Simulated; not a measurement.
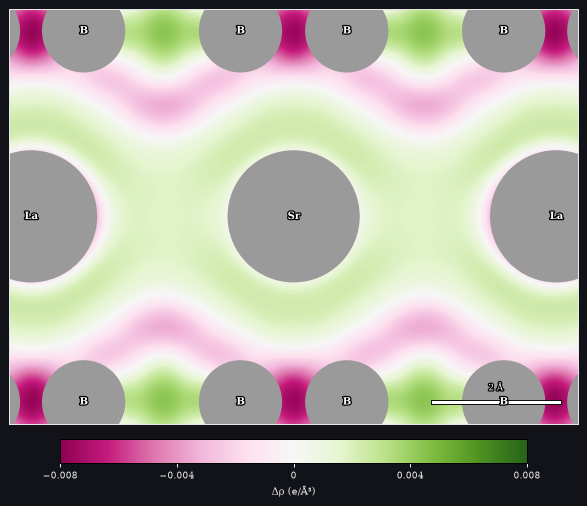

SrLaB$_{12}$: difference of two self-consistent densities at the same geometry, ρ(PBEsol) − ρ(PBE), on the (11̄0) plane of the conventional cell. Grey discs cover the cores, where the PAW densities can't be compared. Cores are masked to 1.0 Å (Sr), 1.0 Å (La) and 0.7 Å (B).

Space group P4/mmm. The cell comes from a database of computed structures, not from a measurement.

Both runs: unnamed code, scalar-relativistic, plane waves and PAW, same cutoff, k-points and PAW files (made with PBE).

```xyz
14
Lattice="4.1669 0.0000 0.0000 0.0000 4.1669 0.0000 0.0000 0.0000 8.3416" Properties=species:S:1:pos:R:3 pbc="T T T"
Sr    0.0000    0.0000    4.1708
La    0.0000    0.0000    0.0000
B     0.8391    2.0834    2.0794
B     0.8391    2.0834    6.2622
B     2.0834    2.0834    3.3266
B     2.0834    2.0834    7.5062
B     2.0834    0.8391    2.0794
B     2.0834    0.8391    6.2622
B     2.0834    2.0834    0.8353
B     2.0834    2.0834    5.0150
B     2.0834    3.3278    2.0794
B     2.0834    3.3278    6.2622
B     3.3278    2.0834    2.0794
B     3.3278    2.0834    6.2622
```

### What differs between the two levels of theory?

Against PBE, and outside the masked cores, the largest gain, 0.004 e/Å³, lies 1.2 Å from a boron nucleus, and the largest loss, 0.008 e/Å³, lies 0.8 Å from a boron nucleus.
- Bader charges are Sr +1.47, La +1.72 and B −0.31 to −0.22 e with PBE and Sr +1.46, La +1.70 and B −0.30 to −0.22 e with PBEsol. Among metals such charges hang on how the charge between the atoms is shared out.
- At this volume the pressure is 1 GPa with PBE and −2 GPa with PBEsol.

Run times: two timed runs behind this (inputs of 14 atoms) took 55 s of wall time each, on 4 threads of Arm Neoverse N1. Launch command: `dft run input.yaml --threads 4 --pin off --max-ram 8192MiB --backend cpu --events-out ev --progress --plain --runs-dir out`. The hosts were shared with other jobs. The program was a development build.
